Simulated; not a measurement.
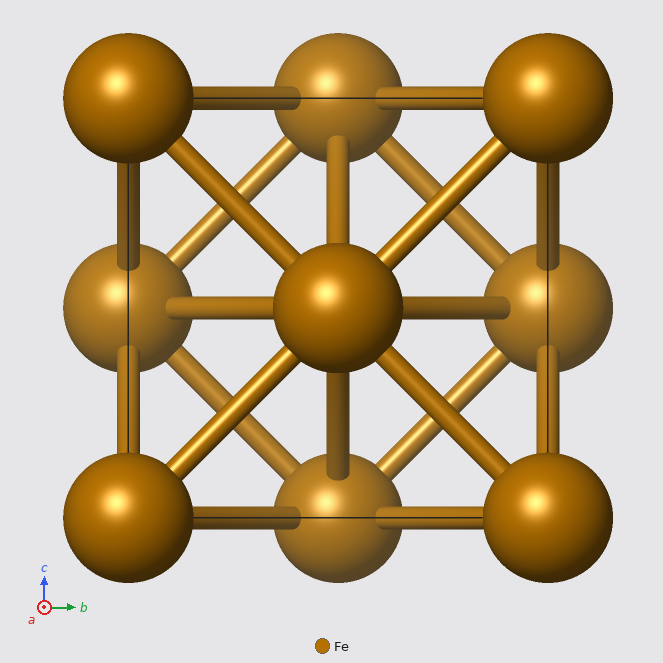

This ball-and-stick model is shown along the a axis. The wireframe shows the conventional unit cell.

The lattice constants are a = 3.626 Å, b = 3.626 Å, c = 3.626 Å, α = 90.00°, β = 90.00°, γ = 90.00°.

Sticks mark Fe–Fe up to 2.87 Å (cut-off distances).

The composition is Fe.

To which lattice type does it belong?

Face-centred cubic.

How far does the bonding extend?

The bonds build a three-dimensional framework.

The structure was taken from a structure as deposited in the Crystallography Open Database, with elements exchanged, so it need not be a known form of the compound. The geometry comes from a coarse first relaxation with DFT r2SCAN, scalar-relativistic, plane waves, PAW.

The r2SCAN cell relaxation behind this took 14 s (wall time) on one thread of Intel Xeon Platinum 8488C (Sapphire Rapids), with a peak memory of 0.38 GiB. The host was shared, so the time is rough. The program was a development build.
